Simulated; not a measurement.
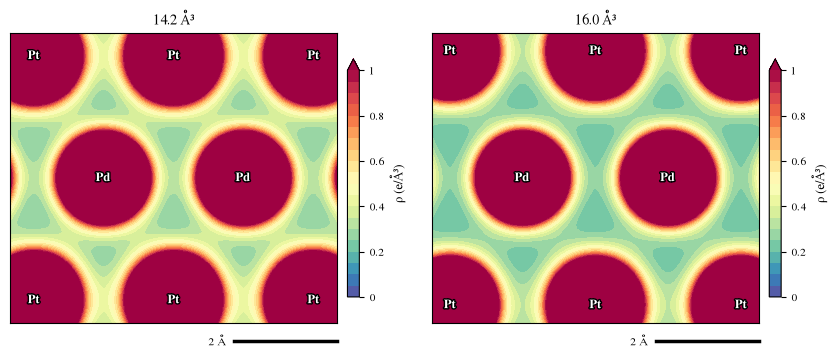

PdPt. The valence electron density of cells scaled evenly to different volumes (given per atom above each panel), on the (011̄) plane of each (indices in the axes of the cell below), at one length scale and on one colour scale.

A structure from a database of computed crystals, not necessarily the ambient phase.

Level of theory: Kohn-Sham DFT of a periodic cell, PBE, built-in PAW.

The largest cell:

```
Pt Pd
1.0
     2.82107    0.00000    0.00000
    -1.41053    0.81437    4.64981
     1.41053   -2.44312    0.00000
Pt Pd
1 1
Direct
  0.50000 0.50000 0.50000
  0.00000 0.00000 0.00000
```

| volume (Å³/atom) | Pt–Pt contact in the plane (Å) | ρ at its midpoint (e/Å³) | pressure (GPa) | 
| --- | --- | --- | --- |
| 14.21 | 2.710 | 0.423 | 21.3 | 
| 15.12 | 2.767 | ? | ? | 
| 16.02 | 2.821 | 0.345 | −7.2 | 

What values belong in the row with question marks?

Answer. Over the known rows ln ρ falls by 1.84 per Å of Pt–Pt distance (the line through the two), which gives 0.381 e/Å³ at 2.767 Å; the calculation gives 0.379 e/Å³. For the pressure, a straight line in volume between the neighbouring rows gives 7.0 GPa; the calculation gives 4.4, lower because pressure rises ever faster on compression.

Timing: 3 timed runs behind this (PBE single point; inputs of 2 atoms) took 4.3 to 4.8 s of wall time each, on 2 threads of Intel Xeon at 2.7 GHz. Launch command: `dft run input.yaml --threads 2 --pin off --max-ram 5120MiB --backend cpu --events-out ev --progress --plain --runs-dir out`. The hosts were shared, and the program was a development build.
